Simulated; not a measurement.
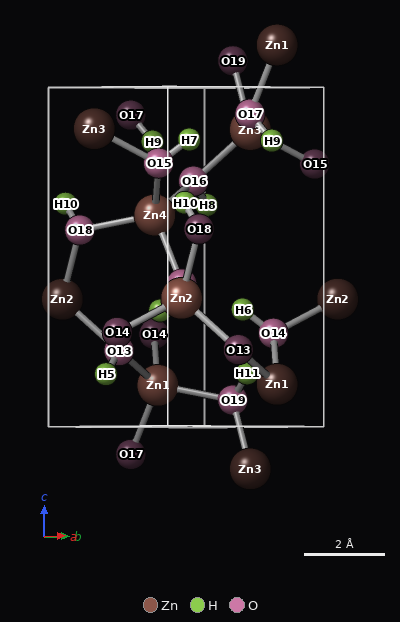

*The input geometry (ball-and-stick view of the cell of the calculation, seen at an oblique angle; neighbours outside the cell are drawn fainter; atoms are numbered from 1 in the order of the input).*

**ZnH2O2: field-gradient calculation (part 1 of 2)**

- system: ZnH2O2 (P2₁2₁2₁, 20 atoms in the cell)
- method: DFT, r2SCAN, plane-wave PAW, default files, scalar-relativistic, no spin polarisation

The structure derives from a Materials Project entry. It belongs to a series of runs on one base structure; here: functional r2SCAN. Figures and captions count atoms from 1; the log counts them from 0 in places.

What the program printed:
```
Engine: dft, aarch64-unknown-linux-gnu
Pseudopotentials: kind: paw
Pseudopotential: Zn, paw, valence charge 12, recommended cutoff 500 eV (meta_gga), Zn.paw
Pseudopotential: H, paw, valence charge 1, recommended cutoff 500 eV (meta_gga), H.paw
Pseudopotential: O, paw, valence charge 6, recommended cutoff 500 eV (meta_gga), O.paw
Functional definition: r2SCAN
  parameter k0 = 0.174
  parameter k1 = 0.065
  parameter a1 = 4.9479
  exchange = r2scan_x(k0 = k0, k1 = k1, a1 = a1)
  correlation = r2scan_c
Crystal: 20 atoms, lattice volume = 206.567 Å³
Basis set: ecut = 500 eV, 5229 PW (Γ), exchange–correlation on 144×160×256 points (64 copies of the dense FFT grid, shifted against one another)
Bands: 72, of which v1, the nominal top of the filled ones, is band 52 counted from 1 (51 counted from 0)
Symmetry: 4 space group operations
Space group: P212121 (ITA 19), of the structure as read, at distance tolerance 5.9e-5 Å
k-points: 18 of 75 (time reversal used)
Non-local potential: Zn, projectors of the file, l = 0: 2, l = 1: 2, l = 2: 3, l = 3: 1
Non-local potential: H, projectors of the file, l = 0: 2, l = 1: 1
Non-local potential: O, projectors of the file, l = 0: 2, l = 1: 2, l = 2: 1
PAW form: soft (Blöchl's): semilocal exchange-correlation on the pseudo side does not see the compensation charge
PAW frozen core: Zn, regenerated for the run's functional (the file was generated under x = pbe(κ = 0.804, μ = 0.2195149727645171), c = pbe(β = 0.06672455060314922))
PAW frozen core: O, regenerated for the run's functional (the file was generated under x = pbe(κ = 0.804, μ = 0.2195149727645171), c = pbe(β = 0.06672455060314922))
PAW one-centre angular grid: Zn, 590 points (default); XC on 261 of its mesh's 2673 points in the sphere
PAW one-centre angular grid: H, 302 points (default); XC on 160 Gauss nodes
PAW one-centre angular grid: O, 302 points (default); XC on 160 Gauss nodes
Initial density: superposition of atomic densities (neutral atoms: chi_scale 0, normalization atom), corrected by the library's trained network
Initial wavefunctions: pseudopotential atomic-orbital guess
Functional: x = r2scan, c = r2scan; τ floored in thin density (d = 2e-4 eV/Å³)
SCF iter   1: F=—  HF=-17983.866174 eV  |F-HF|=—  |Δ(HF+E_count)|=         —  Δρ=1.46e-2  dr2=2.24e-1  dr2_τ=7.74e-1  ethr=1.77e-3  ⟨swp⟩=6.0  Hψ=5670  notcnv=0  defer=77
preconditioner: auto → Resta (q_TF=auto, 2.433 Å⁻¹)  ε∞=3.7  [insulator: Δε(μ)=3.604 eV  Ē_g=16.117 eV  σ=0.020 eV  W_gap=1.00  n_scr=46 (ndim 8)  ℏωp=26.3 eV  f_vac=0.215  D(μ)=0.00/eV (n_scr^D=0)  ε∞_Penn≈3.7]
SCF iter   2: F=—  HF=-17983.745038 eV  |F-HF|=—  |Δ(HF+E_count)|=   1.21e-1  Δρ=3.88e-3  dr2=1.91e-2  dr2_τ=2.25e-3  ethr=2.15e-4  ⟨swp⟩=3.0  Hψ=2576  notcnv=0  defer=256
SCF iter   3: F=—  HF=-17983.745229 eV  |F-HF|=—  |Δ(HF+E_count)|=   1.91e-4  Δρ=3.59e-3  dr2=1.20e-2  dr2_τ=4.77e-4  ethr=1.83e-5  ⟨swp⟩=2.6  Hψ=1959  notcnv=0  defer=256
SCF iter   4: F=—  HF=-17983.743887 eV  |F-HF|=—  |Δ(HF+E_count)|=   1.34e-3  Δρ=3.97e-4  dr2=3.46e-4  dr2_τ=1.08e-4  ethr=1.15e-5  ⟨swp⟩=2.0  Hψ=1736  notcnv=0  defer=256
SCF iter   5: F=—  HF=-17983.743951 eV  |F-HF|=—  |Δ(HF+E_count)|=   6.44e-5  Δρ=2.04e-4  dr2=5.25e-5  dr2_τ=6.19e-6  ethr=3.33e-7  ⟨swp⟩=3.0  Hψ=2036  notcnv=0  defer=256
SCF iter   6: F=—  HF=-17983.744101 eV  |F-HF|=—  |Δ(HF+E_count)|=   1.50e-4  Δρ=6.67e-5  dr2=1.07e-5  dr2_τ=6.19e-7  ethr=5.05e-8  ⟨swp⟩=2.0  Hψ=1926  notcnv=0  defer=256
SCF iter   7: F=—  HF=-17983.744101 eV  |F-HF|=—  |Δ(HF+E_count)|=   2.44e-7  Δρ=2.13e-5  dr2=8.17e-7  dr2_τ=1.02e-7  ethr=1.03e-8  ⟨swp⟩=2.0  Hψ=1912  notcnv=0  defer=256
SCF iter   8: F=—  HF=-17983.744102 eV  |F-HF|=—  |Δ(HF+E_count)|=   3.30e-7  Δρ=1.20e-5  dr2=2.80e-7  dr2_τ=1.77e-8  ethr=7.85e-10  ⟨swp⟩=2.3  Hψ=1982  notcnv=0  defer=256
SCF iter   9: F=-17983.744102 eV  HF=-17983.744102 eV  |F-HF|=2.06e-8  |Δ(HF+E_count)|=   4.03e-8  Δρ=3.30e-6  dr2=3.11e-8  dr2_τ=1.23e-9  ethr=9.62e-11  ⟨swp⟩=16.3  Hψ=10542  notcnv=0
SCF 1 converged in 9 iterations: F = -17983.744102 eV  dr2 = 3.11e-8
  greatest PAW one-centre occupation: 0.988 electrons in one spin orbital (limit 2), on the Zn atom at site 0 (counted from 0), in its partial waves of l = 2
SCF converged after 9 iterations
Free energy (F): -17983.744102 eV
Harris-Foulkes:  -17983.744102 eV  (|F-HF|=2.06e-8)
Internal energy: -17983.744102 eV  (E = F + TS)
E sigma→0 (E₀):  -17983.744102 eV
Fermi energy:    3.398364 eV
--- Per-component energies (eV) ---
  E_band       = -425.382222
  E_kinetic    = 2043.901609
  E_local      = -12520.335398  (includes V_loc(G=0)·N_el)
  E_nonlocal   = 2891.306037
  E_hartree    = 5110.680659
  E_xc         = -1147.492930
  E_vxc        = -1155.621893  (∫ρ·V_xc dr)
  E_paw        = -8707.591284  (= ΣΔE_a)
  E_vpaw       = -1979.995975  (= ΣTr[D̂ρ^β])
  E_aug_tail   = 0.004525  (compensation charges beyond the density's cutoff)
  E_vtau       = 74.004003  (kinetic-family band-sum trace: ∫τ·v_τ [+ j·A + Jᵃ·Aᵃ] dr)
  E_ewald      = -5653.231317
  E_core_change = -0.986002  (= ΣΔE_core)
  E_smearing   = -0.000000  (= −TS)
  E_closure    = 0.000000  (closes the sum)
  Σ components = -17983.744102   (vs F -17983.744102, Δ=0.00e0)
--- Forces (eV/Å), atoms counted from 1 ---
  atom   1  Zn    -0.00792107     0.00707545    -0.00757997
  atom   2  Zn     0.00792107     0.00707545     0.00757997
  atom   3  Zn    -0.00792107    -0.00707545     0.00757997
  atom   4  Zn     0.00792107    -0.00707545    -0.00757997
  atom   5  H     -0.05220147     0.10167276     0.06969419
  atom   6  H      0.05220147     0.10167276    -0.06969419
  atom   7  H     -0.05220147    -0.10167276    -0.06969419
  atom   8  H      0.05220147    -0.10167276     0.06969419
  atom   9  H     -0.10140441    -0.00471842     0.09021587
  atom  10  H      0.10140441    -0.00471842    -0.09021587
  atom  11  H     -0.10140441     0.00471842    -0.09021587
  atom  12  H      0.10140441     0.00471842     0.09021587
  atom  13  O     -0.03816314    -0.04970430    -0.06202652
  atom  14  O      0.03816314    -0.04970430     0.06202652
  atom  15  O     -0.03816314     0.04970430     0.06202652
  atom  16  O      0.03816314     0.04970430    -0.06202652
  atom  17  O      0.06826878     0.07261340    -0.01404149
  atom  18  O     -0.06826878     0.07261340     0.01404149
  atom  19  O      0.06826878    -0.07261340     0.01404149
  atom  20  O     -0.06826878    -0.07261340    -0.01404149
  max |Σ_I F_I| component: 4.16e-17 eV/Å
--- Stress (GPa, compression-positive) ---
       -0.143955       0.000000       0.000000
        0.000000      -0.067744       0.000000
        0.000000       0.000000      -0.382666
  P = ⅓ Tr σ = -0.1981 GPa (-1.981 kbar)
--- PAW observables at the nuclei: V_zz in 10²¹ V/m², potentials from the cell's mean, atoms counted from 1 ---
  atom   1  Zn V_zz =    -2.030444   η = 0.1818   by run symmetry: allowed   C_q = -5.9897 MHz
            electrostatic potential = -3940.300557 V   contact ρ = 166433.550090 e/Å³
  atom   2  Zn V_zz =    -2.030444   η = 0.1818   by run symmetry: allowed   C_q = -5.9897 MHz
            electrostatic potential = -3940.300557 V   contact ρ = 166433.550090 e/Å³
  atom   3  Zn V_zz =    -2.030444   η = 0.1818   by run symmetry: allowed   C_q = -5.9897 MHz
            electrostatic potential = -3940.300557 V   contact ρ = 166433.550090 e/Å³
  atom   4  Zn V_zz =    -2.030444   η = 0.1818   by run symmetry: allowed   C_q = -5.9897 MHz
            electrostatic potential = -3940.300557 V   contact ρ = 166433.550090 e/Å³
  atom   5  H  V_zz =    +3.038135   η = 0.0439   by run symmetry: allowed   C_q = +0.2099 MHz
            electrostatic potential = -36.519086 V   contact ρ = 2.758301 e/Å³
  atom   6  H  V_zz =    +3.038135   η = 0.0439   by run symmetry: allowed   C_q = +0.2099 MHz
            electrostatic potential = -36.519086 V   contact ρ = 2.758301 e/Å³
  atom   7  H  V_zz =    +3.038135   η = 0.0439   by run symmetry: allowed   C_q = +0.2099 MHz
            electrostatic potential = -36.519086 V   contact ρ = 2.758301 e/Å³
  atom   8  H  V_zz =    +3.038135   η = 0.0439   by run symmetry: allowed   C_q = +0.2099 MHz
            electrostatic potential = -36.519086 V   contact ρ = 2.758301 e/Å³
  atom   9  H  V_zz =    +2.968573   η = 0.0496   by run symmetry: allowed   C_q = +0.2051 MHz
            electrostatic potential = -36.566260 V   contact ρ = 2.764007 e/Å³
  atom  10  H  V_zz =    +2.968573   η = 0.0496   by run symmetry: allowed   C_q = +0.2051 MHz
            electrostatic potential = -36.566260 V   contact ρ = 2.764007 e/Å³
  atom  11  H  V_zz =    +2.968573   η = 0.0496   by run symmetry: allowed   C_q = +0.2051 MHz
            electrostatic potential = -36.566260 V   contact ρ = 2.764007 e/Å³
  atom  12  H  V_zz =    +2.968573   η = 0.0496   by run symmetry: allowed   C_q = +0.2051 MHz
            electrostatic potential = -36.566260 V   contact ρ = 2.764007 e/Å³
  atom  13  O  V_zz =    +8.156476   η = 0.8552   by run symmetry: allowed   C_q = -5.0450 MHz
            electrostatic potential = -618.280132 V   contact ρ = 2150.120410 e/Å³
  atom  14  O  V_zz =    +8.156476   η = 0.8552   by run symmetry: allowed   C_q = -5.0450 MHz
            electrostatic potential = -618.280132 V   contact ρ = 2150.120410 e/Å³
  atom  15  O  V_zz =    +8.156476   η = 0.8552   by run symmetry: allowed   C_q = -5.0450 MHz
            electrostatic potential = -618.280132 V   contact ρ = 2150.120410 e/Å³
  atom  16  O  V_zz =    +8.156476   η = 0.8552   by run symmetry: allowed   C_q = -5.0450 MHz
            electrostatic potential = -618.280132 V   contact ρ = 2150.120410 e/Å³
  atom  17  O  V_zz =    +7.728615   η = 0.8241   by run symmetry: allowed   C_q = -4.7803 MHz
            electrostatic potential = -618.330742 V   contact ρ = 2150.396122 e/Å³
  atom  18  O  V_zz =    +7.728615   η = 0.8241   by run symmetry: allowed   C_q = -4.7803 MHz
            electrostatic potential = -618.330742 V   contact ρ = 2150.396122 e/Å³
  atom  19  O  V_zz =    +7.728615   η = 0.8241   by run symmetry: allowed   C_q = -4.7803 MHz
            electrostatic potential = -618.330742 V   contact ρ = 2150.396122 e/Å³
  atom  20  O  V_zz =    +7.728615   η = 0.8241   by run symmetry: allowed   C_q = -4.7803 MHz
            electrostatic potential = -618.330742 V   contact ρ = 2150.396122 e/Å³
--- Band table (eV; the first three rows and the last of 18) ---
  k-point 0: bands = ["-17.9873", "-17.7504", "-17.2852", "-17.0898", "-17.0852", "-17.0415", "-16.6082", "-16.5944", "-4.7452", "-4.7241", "-4.5810", "-4.2603", "-4.2202", "-4.0150", "-3.8732", "-3.6510", "-3.2164", "-3.1576", "-3.1349", "-3.0651", "-3.0291", "-3.0202", "-2.9596", "-2.5529", "-2.5387", "-2.3318", "-2.2313", "-2.2106", "-2.1607", "-2.0561", "-1.9932", "-1.9500", "-1.7490", "-1.7332", "-1.5137", "-1.4215", "-1.3332", "-0.7883", "-0.3441", "-0.1735", "-0.0879", "0.2437", "0.3783", "0.5322", "0.5656", "0.7085", "0.7124", "1.0351", "1.1362", "1.2474", "1.6057", "1.6633", "5.1101", "8.1086", "8.2398", "10.2112", "10.3650", "10.3661", "11.0135", "11.9137", "11.9920", "12.1037", "12.7508", "12.7870", "13.3468", "13.4452", "13.5204", "14.0023", "14.1868", "14.3724", "14.6937", "14.9239"]
  k-point 1: bands = ["-17.9413", "-17.8281", "-17.2052", "-17.0886", "-17.0885", "-17.0863", "-16.6054", "-16.5985", "-4.7297", "-4.6454", "-4.6413", "-4.4628", "-4.0680", "-3.9336", "-3.8830", "-3.7146", "-3.2005", "-3.1721", "-3.1094", "-3.0773", "-3.0383", "-2.9888", "-2.9005", "-2.6932", "-2.4509", "-2.3070", "-2.2900", "-2.2179", "-2.1953", "-2.0966", "-1.9835", "-1.9703", "-1.6990", "-1.6021", "-1.5496", "-1.4401", "-1.3477", "-0.9621", "-0.1806", "-0.0941", "0.1171", "0.2745", "0.3356", "0.4487", "0.5344", "0.5842", "0.6676", "0.8008", "1.3211", "1.3893", "1.5256", "1.5852", "5.5927", "6.7429", "9.5855", "10.1564", "10.3879", "10.5029", "10.9390", "11.2629", "12.0320", "12.1989", "12.6495", "12.7653", "13.3741", "13.4832", "13.8422", "13.8951", "14.0503", "14.1695", "14.8585", "14.8939"]
  k-point 2: bands = ["-17.9293", "-17.7049", "-17.3628", "-17.2504", "-17.0356", "-16.8996", "-16.6735", "-16.5953", "-4.7281", "-4.7099", "-4.5748", "-4.3170", "-4.2621", "-4.0504", "-3.8445", "-3.6757", "-3.2039", "-3.1631", "-3.1298", "-3.0717", "-3.0138", "-3.0057", "-2.9820", "-2.6657", "-2.5516", "-2.3689", "-2.1969", "-2.1631", "-2.1158", "-2.0494", "-1.9388", "-1.9330", "-1.7922", "-1.6711", "-1.5432", "-1.3839", "-1.1900", "-0.6477", "-0.4467", "-0.2368", "-0.2156", "0.1637", "0.2798", "0.4899", "0.6865", "0.7779", "0.7916", "1.1406", "1.1773", "1.2711", "1.3839", "1.5622", "5.6265", "8.3867", "8.3922", "9.3243", "10.1979", "10.5130", "10.9961", "11.4848", "11.7874", "12.2054", "12.6799", "12.9255", "13.2222", "13.5093", "13.6771", "14.1999", "14.2586", "14.2755", "14.7166", "14.8997"]
  k-point 17: bands = ["-17.6064", "-17.5708", "-17.4775", "-17.4591", "-16.9409", "-16.9105", "-16.7693", "-16.7488", "-4.7143", "-4.6791", "-4.5432", "-4.5161", "-4.2105", "-4.1742", "-4.0201", "-3.9912", "-3.1118", "-3.0948", "-3.0847", "-3.0788", "-3.0064", "-2.9986", "-2.9519", "-2.9424", "-2.3322", "-2.2873", "-2.2385", "-2.1896", "-2.0687", "-2.0339", "-1.9661", "-1.9481", "-1.6255", "-1.5583", "-1.4022", "-1.2821", "-0.9309", "-0.8854", "-0.7662", "-0.5883", "0.1682", "0.2147", "0.2772", "0.3189", "0.8438", "0.8695", "0.9209", "0.9693", "1.2967", "1.3187", "1.3619", "1.4005", "8.1874", "8.7225", "9.1661", "9.1999", "9.7524", "9.8595", "10.1571", "10.4487", "11.0350", "11.5355", "12.0244", "12.1259", "12.9233", "13.1522", "13.5112", "13.7693", "14.9316", "15.1061", "15.2597", "15.4988"]
--- Löwdin populations: 20 sites ---
  site symbol       q [e]
     0     Zn     10.4995
     1     Zn     10.4995
     2     Zn     10.4995
     3     Zn     10.4995
     4      H      0.6224
     5      H      0.6224
     6      H      0.6224
     7      H      0.6224
     8      H      0.6318
     9      H      0.6318
    10      H      0.6318
    11      H      0.6318
    12      O      7.0072
    13      O      7.0072
    14      O      7.0072
    15      O      7.0072
    16      O      7.0057
    17      O      7.0057
    18      O      7.0057
    19      O      7.0057
  spilling = 0.008979 (of n_electrons = 104.000000)
```

File populations.tsv:
```
# site	symbol	l	j	q
# orbitals = lowdin
# n_electrons = 104.000000
# spilling = 0.008979
0	Zn	0_4S	-	0.519537
0	Zn	2_3D	-	9.979932
1	Zn	0_4S	-	0.519537
1	Zn	2_3D	-	9.979932
2	Zn	0_4S	-	0.519537
2	Zn	2_3D	-	9.979932
3	Zn	0_4S	-	0.519537
3	Zn	2_3D	-	9.979932
4	H	0_1S	-	0.622363
5	H	0_1S	-	0.622363
6	H	0_1S	-	0.622363
7	H	0_1S	-	0.622363
8	H	0_1S	-	0.631803
9	H	0_1S	-	0.631803
10	H	0_1S	-	0.631803
11	H	0_1S	-	0.631803
12	O	0_2S	-	1.733701
12	O	1_2P	-	5.273549
13	O	0_2S	-	1.733701
13	O	1_2P	-	5.273549
14	O	0_2S	-	1.733701
14	O	1_2P	-	5.273549
15	O	0_2S	-	1.733701
15	O	1_2P	-	5.273549
16	O	0_2S	-	1.739196
16	O	1_2P	-	5.266457
17	O	0_2S	-	1.739196
17	O	1_2P	-	5.266457
18	O	0_2S	-	1.739196
18	O	1_2P	-	5.266457
19	O	0_2S	-	1.739196
19	O	1_2P	-	5.266457
```

Timing: the run behind this (20 atoms in its input) took 90 s of wall time on one thread of Arm Neoverse V1. The command was `dft run input.yaml --threads 1 --pin off --max-ram 2560MiB --backend cpu --events-out ev --progress --plain --runs-dir out`. The host was shared, so the time is rough. The program was a development build.
